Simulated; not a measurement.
Band-structure calculation, with input and output: Bi2Te3 (part 1 of 2)

Bi2Te3 (R-3m, 5 atoms in the cell), computed with DFT, r2SCAN, plane waves, PAW, no spin polarisation.

The structure derives from an entry of the Crystallography Open Database. The geometry comes from this level: r2scan-rvv10 (a point of a series of strains). Figures and captions count atoms from 1; the log counts them from 0 in places.

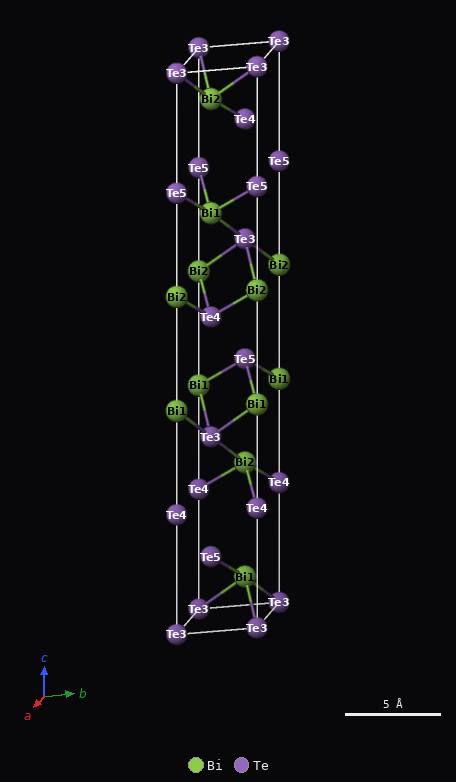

Fig. 1: The input geometry (ball-and-stick view of the cell 3 times as large as that of the calculation, set on its symmetry axes, seen slightly off an axis; atoms are numbered from 1 in the order of the input). Near neighbours in the crystal (not all of them lie inside the picture): Bi has 6 Te at 3.06 to 3.25 Å; Te has 6 Bi at 3.25 Å; Te has 3 Bi at 3.06 Å.

Summary

```json
{"quantity": "outcome", "value": "converged"}
{"quantity": "space group (tolerance 0.01 Å)", "value": "R-3m (166)"}
{"quantity": "electrons treated", "value": "78"}
{"quantity": "free energy", "value": "−45807.9165 eV"}
{"quantity": "Fermi energy", "value": "8.602 eV"}
{"quantity": "gap on the k-point mesh", "value": "0.69 eV"}
{"quantity": "pressure", "value": "0.92 GPa"}
{"quantity": "largest force (length of the vector)", "value": "0.036 eV/Å"}
{"quantity": "hardware", "value": "4 threads of Arm Neoverse V1, 24 GiB of memory available, shared host"}
{"quantity": "wall time", "value": "21 s (CPU time 81 s)"}
{"quantity": "peak memory", "value": "1.2 GiB"}
```

Notes

Spin–orbit coupling is left out, which matters for Bi.

Input file
```yaml
crystal:
  lattice:
    - [2.1958106691, 1.2677518809, 10.4503916138]
    - [-2.1958106691, 1.2677518809, 10.4503916138]
    - [0.0, -2.5355037618, 10.4503916138]
  atoms:
    - { symbol: Bi, position: [0.3983528042, 0.3983528042, 0.3983528042] }
    - { symbol: Bi, position: [0.6016471958, 0.6016471958, 0.6016471958] }
    - { symbol: Te, position: [0.0, 0.0, 0.0] }
    - { symbol: Te, position: [0.2135723118, 0.2135723118, 0.2135723118] }
    - { symbol: Te, position: [0.7864276882, 0.7864276882, 0.7864276882] }
kpoints:
  mp_grid: { grid: [8, 8, 8] }
  band_path:
    path:
      - [0.0, 0.0, 0.0]
      - [0.5, 0.5, 0.5]
      - [0.823522359, 0.176477641, 0.5]
      - [0.5, -0.176477641, 0.176477641]
      - [0.5, 0.0, 0.0]
      - [0.3382388205, -0.3382388205, 0.0]
      - [0.6617611795, 0.0, 0.3382388205]
      - [0.5, 0.0, 0.5]
    npoints: 1
hamiltonian:
  xc: r2scan
scf:
  occupations: { method: fixed }
  n_extra_bands: 5
output:
  forces: true
  stress: true
  eigenvalues: true
  write_density: true
  write_potential: true
  elf: true
  volumetric_format: npy
```

Run as:
```bash
dft run input.yaml --threads 4 --pin off --max-ram 4608MiB --backend cpu --events-out ev --progress --plain --runs-dir out
```

Output
```
basis.fft_grid_basis auto: the FFT boxes are laid along the combinations [[1, -1, 0], [0, 1, 0], [0, -1, 1]] of the cell's own vectors, 4.392, 10.754 and 4.392 Å long. The dense box has 36×80×36 points. Along the cell's own vectors, as sized, it would have 80×80×80, 4.94 times as many. Of the 12 symmetry operations that the crystal satisfies within crystal.symmetry.tolerance (time reversal apart; of a slab, those that keep its plane) the dense box along the cell's own vectors carries 12, and the one as laid loses 8 of those. basis.fft_grid_basis: typed keeps the cell's own vectors: state it where this run's energies or levels are differenced outside the engine with another run's, or held beside a run that keeps those vectors. Those combinations have planes normal to reciprocal vector 3, as the cell's own vectors have. Each planar average written beside output.write_density, output.write_potential has a row for each plane of the box: 36. The volumetric files lie along those combinations, not along the cell's own vectors: a cube or XSF file states them, and fields.json those of NumPy files.
scf.n_extra_bands = 5 over 39 filled bands (N_el = 78.0): the run solves 44 bands
Engine: dft, aarch64-unknown-linux-gnu
Pseudopotentials: kind: paw
Pseudopotential: Bi, paw, valence charge 15, recommended cutoff 500 eV (meta_gga), Bi.paw
Pseudopotential: Te, paw, valence charge 16, recommended cutoff 500 eV (meta_gga), Te.paw
Functional definition: r2SCAN
  parameter k0 = 0.174
  parameter k1 = 0.065
  parameter a1 = 4.9479
  exchange = r2scan_x(k0 = k0, k1 = k1, a1 = a1)
  correlation = r2scan_c
Crystal: 5 atoms, lattice volume = 174.547 Å³
Basis set: ecut = 500 eV, 4365 PW (Γ), FFT grids on a1−a2, a2, −a2+a3, exchange–correlation on 144×320×144 points (64 copies of the dense FFT grid, shifted against one another)
Bands: 44, of which v1, the nominal top of the filled ones, is band 39 counted from 1 (38 counted from 0)
Symmetry: 12 space group operations
Space group: R-3m (ITA 166), of the structure as read, at distance tolerance 5.6e-5 Å
k-points: 65 of 512
Non-local potential: Bi, projectors of the file, l = 0: 2, l = 1: 2, l = 2: 2, l = 3: 2
Non-local potential: Te, projectors of the file, l = 0: 2, l = 1: 2, l = 2: 2, l = 3: 2
PAW form: soft (Blöchl's): semilocal exchange-correlation on the pseudo side does not see the compensation charge
PAW frozen core: Bi, regenerated for the run's functional (the file was generated under x = pbe(κ = 0.804, μ = 0.2195149727645171), c = pbe(β = 0.06672455060314922))
PAW frozen core: Te, regenerated for the run's functional (the file was generated under x = pbe(κ = 0.804, μ = 0.2195149727645171), c = pbe(β = 0.06672455060314922))
PAW one-centre angular grid: Bi, 590 points (default); XC on 160 Gauss nodes
PAW one-centre angular grid: Te, 590 points (default); XC on 160 Gauss nodes
Initial density: superposition of atomic densities (neutral atoms: chi_scale 0, normalization atom), corrected by the library's trained network
Initial wavefunctions: pseudopotential atomic-orbital guess
Functional: x = r2scan, c = r2scan; τ floored in thin density (d = 2e-4 eV/Å³)
SCF iter   1: F=—  HF=-45807.900566 eV  |F-HF|=—  |Δ(HF+E_count)|=         —  Δρ=3.23e-3  dr2=2.96e-2  dr2_τ=5.44e-3  ethr=1.77e-3  ⟨swp⟩=5.0  Hψ=10019  notcnv=0  defer=177
preconditioner: auto → Resta (q_TF=auto, 2.386 Å⁻¹)  ε∞=4.5  [insulator: Δε(μ)=0.700 eV  Ē_g=7.945 eV  n_scr=42 (ndim 8)  ℏωp=14.9 eV  f_vac=0.024  ε∞_Penn≈4.5]
SCF iter   2: F=—  HF=-45807.915353 eV  |F-HF|=—  |Δ(HF+E_count)|=   1.48e-2  Δρ=1.84e-3  dr2=5.90e-3  dr2_τ=1.65e-4  ethr=3.79e-5  ⟨swp⟩=3.0  Hψ=4167  notcnv=0  defer=190
SCF iter   3: F=—  HF=-45807.916322 eV  |F-HF|=—  |Δ(HF+E_count)|=   9.69e-4  Δρ=7.72e-4  dr2=1.76e-3  dr2_τ=2.93e-5  ethr=7.57e-6  ⟨swp⟩=4.0  Hψ=5553  notcnv=0  defer=190
SCF iter   4: F=—  HF=-45807.916522 eV  |F-HF|=—  |Δ(HF+E_count)|=   2.00e-4  Δρ=1.73e-4  dr2=6.64e-5  dr2_τ=2.10e-6  ethr=2.26e-6  ⟨swp⟩=2.0  Hψ=3556  notcnv=0  defer=190
SCF iter   5: F=—  HF=-45807.916504 eV  |F-HF|=—  |Δ(HF+E_count)|=   1.82e-5  Δρ=5.43e-5  dr2=6.06e-6  dr2_τ=1.44e-7  ethr=8.51e-8  ⟨swp⟩=2.0  Hψ=3697  notcnv=0  defer=170
SCF iter   6: F=—  HF=-45807.916507 eV  |F-HF|=—  |Δ(HF+E_count)|=   2.78e-6  Δρ=1.36e-5  dr2=5.03e-7  dr2_τ=8.64e-9  ethr=7.77e-9  ⟨swp⟩=2.0  Hψ=5330  notcnv=0  defer=172
SCF iter   7: F=-45807.916507 eV  HF=-45807.916507 eV  |F-HF|=6.40e-9  |Δ(HF+E_count)|=   1.57e-7  Δρ=3.99e-6  dr2=2.61e-8  dr2_τ=4.76e-10  ethr=1.28e-10  ⟨swp⟩=17.6  Hψ=26653  notcnv=0
SCF 1 converged in 7 iterations: F = -45807.916507 eV  dr2 = 2.61e-8
  greatest PAW one-centre occupation: 0.997 electrons in one spin orbital (limit 2), on the Te atom at site 4 (counted from 0), in its partial waves of l = 2
NSCF: frozen V_eff on 8 k-points
SCF converged after 7 iterations
Free energy (F): -45807.916507 eV
Harris-Foulkes:  -45807.916507 eV  (|F-HF|=6.40e-9)
Internal energy: -45807.916507 eV  (E = F + TS)
E sigma→0 (E₀):  -45807.916507 eV
Fermi energy:    8.602327 eV
--- Per-component energies (eV) ---
  E_band       = -1082.337096
  E_kinetic    = 1140.770226
  E_local      = -7150.141018  (includes V_loc(G=0)·N_el)
  E_nonlocal   = 194.441802
  E_hartree    = 3552.214241
  E_xc         = -627.824745
  E_vxc        = -648.283215  (∫ρ·V_xc dr)
  E_paw        = -35436.023212  (= ΣΔE_a)
  E_vpaw       = -1765.461441  (= ΣTr[D̂ρ^β])
  E_aug_tail   = -0.000693  (compensation charges beyond the density's cutoff)
  E_vtau       = 41.911428  (kinetic-family band-sum trace: ∫τ·v_τ [+ j·A + Jᵃ·Aᵃ] dr)
  E_ewald      = -7483.958768
  E_core_change = 2.605661  (= ΣΔE_core)
  E_smearing   = -0.000000  (= −TS)
  E_closure    = 0.000000  (closes the sum)
  Σ components = -45807.916507   (vs F -45807.916507, Δ=0.00e0)
--- Forces (eV/Å), atoms counted from 1 ---
  atom   1  Bi     0.00000000    -0.00000000     0.03647387
  atom   2  Bi     0.00000000     0.00000000    -0.03647387
  atom   3  Te     0.00000000     0.00000000    -0.00000000
  atom   4  Te     0.00000000    -0.00000000     0.03508847
  atom   5  Te     0.00000000     0.00000000    -0.03508847
  max |Σ_I F_I| component: 1.39e-17 eV/Å
--- Stress (GPa, compression-positive) ---
        0.939928       0.000000       0.000000
        0.000000       0.939928       0.000000
        0.000000       0.000000       0.887142
  P = ⅓ Tr σ = 0.9223 GPa (9.223 kbar)
--- Band table (eV; the first three rows and the last of 65) ---
  k-point 0: bands = ["-28.7709", "-28.7709", "-28.7696", "-28.7696", "-28.7596", "-28.7596", "-28.7581", "-28.7581", "-28.7533", "-28.7530", "-28.6146", "-28.6094", "-28.6094", "-28.5766", "-28.5766", "-15.3417", "-15.3417", "-15.3397", "-15.3397", "-15.3318", "-15.3305", "-15.3275", "-15.3275", "-15.3261", "-15.3261", "-5.0879", "-4.4356", "-2.9336", "-0.4888", "0.2392", "6.4910", "6.5845", "6.8519", "6.8519", "6.9871", "6.9871", "7.7422", "7.7422", "8.6023", "9.2959", "9.6015", "9.6015", "10.8163", "10.9280"]
  k-point 1: bands = ["-28.7709", "-28.7708", "-28.7696", "-28.7694", "-28.7596", "-28.7596", "-28.7582", "-28.7580", "-28.7532", "-28.7529", "-28.6145", "-28.6095", "-28.6094", "-28.5766", "-28.5764", "-15.3433", "-15.3411", "-15.3402", "-15.3382", "-15.3308", "-15.3296", "-15.3281", "-15.3273", "-15.3267", "-15.3257", "-4.9444", "-4.3082", "-2.8389", "-0.5891", "0.0737", "5.6576", "5.7617", "6.3875", "6.5821", "6.9859", "7.4062", "7.6091", "7.7444", "7.9477", "9.9554", "10.1030", "10.2685", "10.7529", "10.9371"]
  k-point 2: bands = ["-28.7707", "-28.7704", "-28.7697", "-28.7689", "-28.7598", "-28.7598", "-28.7584", "-28.7578", "-28.7529", "-28.7526", "-28.6143", "-28.6096", "-28.6095", "-28.5766", "-28.5760", "-15.3477", "-15.3452", "-15.3375", "-15.3354", "-15.3312", "-15.3291", "-15.3270", "-15.3256", "-15.3252", "-15.3242", "-4.5230", "-3.9483", "-2.5906", "-0.9892", "-0.3832", "4.6377", "5.1290", "5.5000", "5.8647", "6.4098", "6.8197", "7.6592", "7.6685", "8.0606", "9.8989", "10.3733", "10.4222", "11.4433", "11.4823"]
  k-point 64: bands = ["-28.7709", "-28.7709", "-28.7696", "-28.7696", "-28.7596", "-28.7596", "-28.7581", "-28.7581", "-28.7533", "-28.7530", "-28.6146", "-28.6094", "-28.6094", "-28.5766", "-28.5766", "-15.3417", "-15.3417", "-15.3397", "-15.3397", "-15.3318", "-15.3306", "-15.3275", "-15.3275", "-15.3261", "-15.3261", "-5.0001", "-4.6204", "-2.6294", "-1.0965", "0.7187", "5.8813", "6.7831", "6.7831", "7.1581", "7.1581", "7.2366", "7.5720", "7.5720", "8.3124", "9.5741", "9.9109", "9.9109", "10.6169", "10.6169"]
```

File bands.tsv
```
# k_distance	band_0	band_1	band_2	band_3	band_4	band_5	band_6	band_7	band_8	band_9	band_10	band_11	band_12	band_13	band_14	band_15	band_16	band_17	band_18	band_19	band_20	band_21	band_22	band_23	band_24	band_25	band_26	band_27	band_28	band_29	band_30	band_31	band_32	band_33	band_34	band_35	band_36	band_37	band_38	band_39	band_40	band_41	band_42	band_43
# fermi_ev = 8.602327
# lock_threshold_ev = 1e-6
# [0, 0, 0] at k_distance = 0.000000
# [0.5, 0.5, 0.5] at k_distance = 0.300620
# [0.823522359, 0.176477641, 0.5] at k_distance = 1.226360
# [0.5, -0.176477641, 0.176477641] at k_distance = 1.432588
# [0.5, 0, 0] at k_distance = 1.937568
# [0.3382388205, -0.3382388205, 0] at k_distance = 2.431909
# [0.6617611795, 0, 0.3382388205] at k_distance = 2.633791
# [0.5, 0, 0.5] at k_distance = 3.096662
# levels_relative_to = fermi_ev
# free_energy_ev = -45807.916507
# largest_residual_norms_ev = 1.128e-3 1.419e-3 1.097e-3 1.312e-3 1.182e-3 1.272e-3 1.093e-3 1.127e-3 1.208e-3 1.131e-3 1.172e-3 1.057e-3 1.170e-3 1.116e-3 1.146e-3 1.177e-3 1.423e-3 1.156e-3 1.273e-3 1.520e-3 1.233e-3 1.092e-3 1.315e-3 1.151e-3 1.381e-3 2.388e-3 2.163e-3 2.294e-3 2.981e-3 1.236e-3 1.984e-3 2.113e-3 2.169e-3 1.660e-3 2.008e-3 2.127e-3 2.671e-3 2.543e-3 2.832e-3 2.238e-3 1.813e-3 1.652e-3 1.835e-3 2.314e-3
```
